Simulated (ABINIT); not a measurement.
**Phonon calculation, with input and output: LaAg (part 1 of 2)**

The run: phonon calculation of LaAg (Pm-3m, 2 atoms in the cell). Method and program: Kohn-Sham DFT of a periodic cell, PBEsol, spin-orbit coupling, JTH PAW PBE v2.0, no spin polarisation (ABINIT 10.8.3).

The structure derives from an entry of the Crystallography Open Database. Some settings of this run were made unusual or wrong on purpose. The geometry was changed: volume scaled by 1.04.

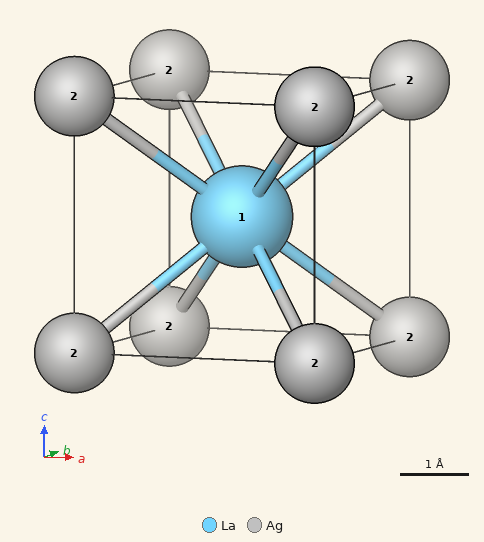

**Figure 1.** The structure as given in the input (ball-and-stick view of the cell of the calculation, seen slightly off an axis; atoms are numbered from 1 in the order of the input). Near neighbours in the crystal (not all of them lie inside the picture): La has 8 Ag at 3.30 Å; Ag has 8 La at 3.30 Å.

## The input
```
# Datasets
ndtset 2

# Pseudopotentials
pp_dirpath "./"
pseudos "La.GGA_PBE-JTH.xml, Ag.GGA_PBE-JTH.xml"

# Structure
acell 3.8094793584 3.8094793584 3.8094793584 Angstrom
rprim
     1.0000000000     0.0000000000     0.0000000000
     0.0000000000     1.0000000000     0.0000000000
     0.0000000000     0.0000000000     1.0000000000
ntypat 2
znucl 57 47
natom 2
typat 1 2
chkprim 0
chksymtnons 0
tolsym 1.0e-6
xred
            1/2            1/2            1/2
            0.0            0.0            0.0

# Plane-wave basis
ecut 15.0
pawecutdg 30.0
pawxcdev 0

# k points
ngkpt 2 2 2
nshiftk 1
shiftk 0.0 0.0 0.0

# Exchange and correlation
ixc -116133

# Bands and occupations
nband 40
occopt 7
tsmear 0.00499791

# Spin
nspinor 2
nspden 1
pawspnorb 1

# SCF cycle
nstep 75

# Output
prteig 0
prtebands 0
prtwf 0
prtden 0
prtpot 0

# Dataset 1: ground state
kptopt1 4
tolvrs1 1.0e-11
prtwf1 1
tolwfr1 1.0e-14
nbdbuf1 4
nline1 6

# Dataset 2: response at q = 0 to atomic displacements
rfphon2 1
rfatpol2 1 2
rfdir2 1 1 1
getwfk2 1
kptopt2 3
nqpt2 1
qpt2 0.0 0.0 0.0
tolvrs2 1.0e-8
```

## File mrgddb.in
```
merged_DDB
LaAg
2
runo_DS1_DDB
runo_DS2_DDB
```

## File anaddb.abi
```
ddb_filepath "merged_DDB"
output_file "anaddb.abo"
outdata_prefix "ana"
asr 1
chneut 0
dipdip 0
dieflag 0
enunit 0
eivec 1
nph1l 1
qph1l 0.0 0.0 0.0 1.0
```

Command:
```bash
abinit run.abi > log 2>&1
mrgddb < mrgddb.in > mrgddb.log 2>&1
anaddb anaddb.abi > anaddb.log 2>&1
```

## The program's output
```
.Version 10.8.3 of ABINIT
 DATASET    1 : space group P4 3 2 (#207); Bravais cP (primitive cubic)
================================================================================
 Values of the parameters that define the memory need for DATASET  1.
     intxc =       0    ionmov =       0      iscf =      17    lmnmax =      32
     lnmax =       8     mgfft =      27  mpssoang =       4    mqgrid =    3001
     natom =       2  nloc_mem =       2    nspden =       1   nspinor =       2
    nsppol =       1      nsym =      24    n1xccc =       1    ntypat =       2
    occopt =       7   xclevel =       2
       mpw =        1064          nfft =       19683          nkpt =           4
 PAW method is used; the additional fine FFT grid is defined by:
   mgfftf=        36    nfftf =     46656
================================================================================
================================================================================

 DATASET    2 : space group P4 3 2 (#207); Bravais cP (primitive cubic)
================================================================================
 Values of the parameters that define the memory need for DATASET  2 (RF).
     intxc =       0      iscf =       7    lmnmax =      32     lnmax =       8
     mgfft =      27  mpssoang =       4    mqgrid =    3001     natom =       2
  nloc_mem =       2    nspden =       1   nspinor =       2    nsppol =       1
      nsym =      24    n1xccc =       1    ntypat =       2    occopt =       7
   xclevel =       2
      nfft =       19683          nkpt =           8
================================================================================
================================================================================

--------------------------------------------------------------------------------
------------- Echo of variables that govern the present computation ------------
--------------------------------------------------------------------------------
 -outvars: echo values of preprocessed input variables --------
            acell      7.1988726697E+00  7.1988726697E+00  7.1988726697E+00 Bohr
              amu      1.38905500E+02  1.07868200E+02
          chkprim           0
      chksymtnons           0
             ecut      1.50000000E+01 Hartree
           getwfk1          0
           getwfk2          1
             iscf1         17
             iscf2          7
              ixc     -116133
           jdtset        1    2
           kptopt1          4
           kptopt2          3
         kptrlatt        2    0    0      0    2    0      0    0    2
          kptrlen      1.43977453E+01
            natom           2
            nband1         40
            nband2         40
           nbdbuf           4
           ndtset           2
            ngfft          27      27      27
          ngfftdg          36      36      36
             nkpt1          4
             nkpt2          8
            nline1          6
            nline2          4
             nqpt1          0
             nqpt2          1
          nspinor           2
            nstep          75
             nsym          24
           ntypat           2
           occopt           7
        optdriver1          0
        optdriver2          1
        pawcpxocc           2
        pawecutdg      3.00000000E+01 Hartree
        pawspnorb           1
         pawxcdev           0
           prtden           0
        prtebands           0
           prteig           0
            prtwf1          1
            prtwf2          0
           rfphon1          0
           rfphon2          1
          spgroup         207
           tolsym      1.00000000E-06
           tolvrs1     1.00000000E-11
           tolvrs2     1.00000000E-08
           tolwfr1     1.00000000E-14
           tolwfr2     0.00000000E+00
           tsmear      4.99791000E-03 Hartree
            typat      1  2
           useylm           1
           xangst      1.9047396792E+00  1.9047396792E+00  1.9047396792E+00
                       0.0000000000E+00  0.0000000000E+00  0.0000000000E+00
            xcart      3.5994363348E+00  3.5994363348E+00  3.5994363348E+00
                       0.0000000000E+00  0.0000000000E+00  0.0000000000E+00
             xred      5.0000000000E-01  5.0000000000E-01  5.0000000000E-01
                       0.0000000000E+00  0.0000000000E+00  0.0000000000E+00
            znucl       57.00000   47.00000

================================================================================

 chkinp: Checking input parameters for consistency, jdtset=   1.

 chkinp: Checking input parameters for consistency, jdtset=   2.

================================================================================
== DATASET  1 ==================================================================

--- !DatasetInfo
iteration_state: {dtset: 1, }
dimensions: {natom: 2, nkpt: 4, mband: 40, nsppol: 1, nspinor: 2, nspden: 1, mpw: 1064, }
cutoff_energies: {ecut:  15.0, pawecutdg:  30.0, }
electrons: {nelect:   2.20000000E+01, charge:   0.00000000E+00, occopt:   7.00000000E+00, tsmear:   4.99791000E-03, }
meta: {optdriver: 0, ionmov: 0, optcell: 0, iscf: 17, paral_kgb: 0, }
...

 Real(R)+Recip(G) space primitive vectors, cartesian coordinates (Bohr,Bohr^-1):
 R(1)=  7.1988727  0.0000000  0.0000000  G(1)=  0.1389106  0.0000000  0.0000000
 R(2)=  0.0000000  7.1988727  0.0000000  G(2)=  0.0000000  0.1389106  0.0000000
 R(3)=  0.0000000  0.0000000  7.1988727  G(3)=  0.0000000  0.0000000  0.1389106
 Unit cell volume ucvol=  3.7307271E+02 bohr^3
 Angles (23,13,12)=  9.00000000E+01  9.00000000E+01  9.00000000E+01 degrees

 Coarse grid specifications (used for wave-functions):

 getcut: wavevector=  0.0000  0.0000  0.0000  ngfft=  27  27  27
         ecut(hartree)=     15.000   => boxcut(ratio)=   2.07156

 Fine grid specifications (used for densities):

 getcut: wavevector=  0.0000  0.0000  0.0000  ngfft=  36  36  36
         ecut(hartree)=     30.000   => boxcut(ratio)=   2.02821

--- Pseudopotential description ------------------------------------------------
- pspini: atom type   1  psp file is ./La.GGA_PBE-JTH.xml
 Pseudopotential format is: paw10
 basis_size (lnmax)=  8 (lmn_size= 32), orbitals=   0   0   1   1   2   2   3   3
 Spheres core radius: rc_sph= 2.51647158
 Shapefunction is SIN type: shapef(r)=[sin(pi*r/rshp)/(pi*r/rshp)]**2
 Radius for shape functions =  1.95079210
 Compensation charge density is not taken into account in XC energy/potential

- pspini: atom type   2  psp file is ./Ag.GGA_PBE-JTH.xml
 Pseudopotential format is: paw10
 basis_size (lnmax)=  6 (lmn_size= 18), orbitals=   0   0   1   1   2   2
 Spheres core radius: rc_sph= 2.51516130
 Shapefunction is BESSEL type: shapef(r,l)=aa(1,l)*jl(q(1,l)*r)+aa(2,l)*jl(q(2,l)*r)
 Radius for shape functions =  2.20290272
 Compensation charge density is not taken into account in XC energy/potential

   2.28775196E+03                                ecore*ucvol(ha*bohr**3)
--------------------------------------------------------------------------------

================================================================================

--- !BeginCycle
iteration_state: {dtset: 1, }
solver: {iscf: 17, nstep: 75, nline: 6, wfoptalg: 10, }
tolerances: {tolwfr: 1.00E-14, tolvrs: 1.00E-11, }
...

     iter   Etot(hartree)      deltaE(h)  residm     nres2
 ETOT  1  -70.179238362171    -7.018E+01 4.498E-01 6.970E+00
 ETOT  2  -70.343396525232    -1.642E-01 2.023E-03 3.506E+00
 ETOT  3  -70.306830087365     3.657E-02 1.816E-03 3.704E-02
 ETOT  4  -70.306857016915    -2.693E-05 2.301E-05 4.181E-03
 ETOT  5  -70.306851297603     5.719E-06 2.350E-05 6.652E-05
 ETOT  6  -70.306851372588    -7.499E-08 5.606E-06 3.026E-05
 ETOT  7  -70.306851285184     8.740E-08 3.885E-06 4.219E-06
 ETOT  8  -70.306851286363    -1.179E-09 1.064E-06 1.300E-06
 ETOT  9  -70.306851283165     3.197E-09 6.201E-07 1.756E-08
 ETOT 10  -70.306851283282    -1.168E-10 1.663E-07 7.122E-09
 ETOT 11  -70.306851283321    -3.894E-11 8.745E-08 1.360E-10
 ETOT 12  -70.306851283318     2.785E-12 2.434E-08 3.269E-12
 ETOT 13  -70.306851283319    -7.390E-13 1.205E-08 1.571E-13
 ETOT 14  -70.306851283320    -1.094E-12 3.414E-09 1.000E-14
 ETOT 15  -70.306851283320     7.105E-14 1.645E-09 1.589E-15
 ETOT 16  -70.306851283320    -8.527E-14 4.692E-10 4.262E-16
 ETOT 17  -70.306851283320     2.132E-13 2.239E-10 3.874E-17
 ETOT 18  -70.306851283319     1.464E-12 6.398E-11 1.180E-18
 ETOT 19  -70.306851283320    -1.108E-12 3.049E-11 1.231E-19
 ETOT 20  -70.306851283320    -3.411E-13 8.714E-12 9.325E-21
 ETOT 21  -70.306851283320     4.263E-14 4.165E-12 2.195E-21
 ETOT 22  -70.306851283319     7.674E-13 1.189E-12 4.857E-22
 ETOT 23  -70.306851283319     4.690E-13 5.696E-13 8.661E-23
 ETOT 24  -70.306851283318     2.274E-13 1.624E-13 2.624E-22
 ETOT 25  -70.306851283318     2.416E-13 7.708E-14 1.287E-22
 ETOT 26  -70.306851283319    -6.679E-13 2.234E-14 8.816E-23
 ETOT 27  -70.306851283319     2.984E-13 9.829E-15 1.173E-22

 At SCF step   27  max residual=  9.83E-15 < tolwfr=  1.00E-14 AND nres2   =  1.17E-22 < tolvrs=  1.00E-11 =>converged.

 Cartesian components of stress tensor (hartree/bohr^3)
  sigma(1 1)=  2.16315076E-04  sigma(3 2)=  0.00000000E+00
  sigma(2 2)=  2.16315076E-04  sigma(3 1)=  0.00000000E+00
  sigma(3 3)=  2.16315076E-04  sigma(2 1)=  0.00000000E+00

--- !ResultsGS
iteration_state: {dtset: 1, }
comment   : Summary of ground state results
lattice_vectors:
- [  7.1988727,   0.0000000,   0.0000000, ]
- [  0.0000000,   7.1988727,   0.0000000, ]
- [  0.0000000,   0.0000000,   7.1988727, ]
lattice_lengths: [   7.19887,    7.19887,    7.19887, ]
lattice_angles: [ 90.000,  90.000,  90.000, ] # degrees, (23, 13, 12)
lattice_volume:   3.7307271E+02
convergence: {deltae:  2.984E-13, res2:  1.173E-22, residm:  9.829E-15, diffor: null, }
etotal    :  -7.03068513E+01
entropy   :   0.00000000E+00
fermie    :   1.50673546E-01
cartesian_stress_tensor: # hartree/bohr^3
- [  2.16315076E-04,   0.00000000E+00,   0.00000000E+00, ]
- [  0.00000000E+00,   2.16315076E-04,   0.00000000E+00, ]
- [  0.00000000E+00,   0.00000000E+00,   2.16315076E-04, ]
pressure_GPa:  -6.3642E+00
xred      :
- [  5.0000E-01,   5.0000E-01,   5.0000E-01, La]
- [  0.0000E+00,   0.0000E+00,   0.0000E+00, Ag]
cartesian_forces: # hartree/bohr
- [ -0.00000000E+00,  -0.00000000E+00,  -0.00000000E+00, ]
- [ -0.00000000E+00,  -0.00000000E+00,  -0.00000000E+00, ]
force_length_stats: {min:   0.00000000E+00, max:   0.00000000E+00, mean:   0.00000000E+00, }
...

 Integrated electronic density in atomic spheres:
 ------------------------------------------------
 Atom  Sphere_radius  Integrated_density
    1        2.51647          7.90965093
    2        2.51516          9.81384033

================================================================================

 ----iterations are completed or convergence reached----

 Mean square residual over all n,k,spin=   43.619E-16; max=  98.286E-16
 reduced coordinates (array xred) for    2 atoms
       0.500000000000      0.500000000000      0.500000000000
       0.000000000000      0.000000000000      0.000000000000
 rms dE/dt=  0.0000E+00; max dE/dt=  0.0000E+00; dE/dt below (all hartree)
    1       0.000000000000      0.000000000000      0.000000000000
    2       0.000000000000      0.000000000000      0.000000000000

 cartesian coordinates (angstrom) at end:
    1      1.90473967920000     1.90473967920000     1.90473967920000
    2      0.00000000000000     0.00000000000000     0.00000000000000

 cartesian forces (hartree/bohr) at end:
    1     -0.00000000000000    -0.00000000000000    -0.00000000000000
    2     -0.00000000000000    -0.00000000000000    -0.00000000000000
 frms,max,avg= 0.0000000E+00 0.0000000E+00   0.000E+00  0.000E+00  0.000E+00 h/b
```

Timing: a run of the PBEsol phonon run with spin-orbit coupling behind this took 2 min of wall time on one thread of Arm Neoverse V1. The host was shared with other jobs.
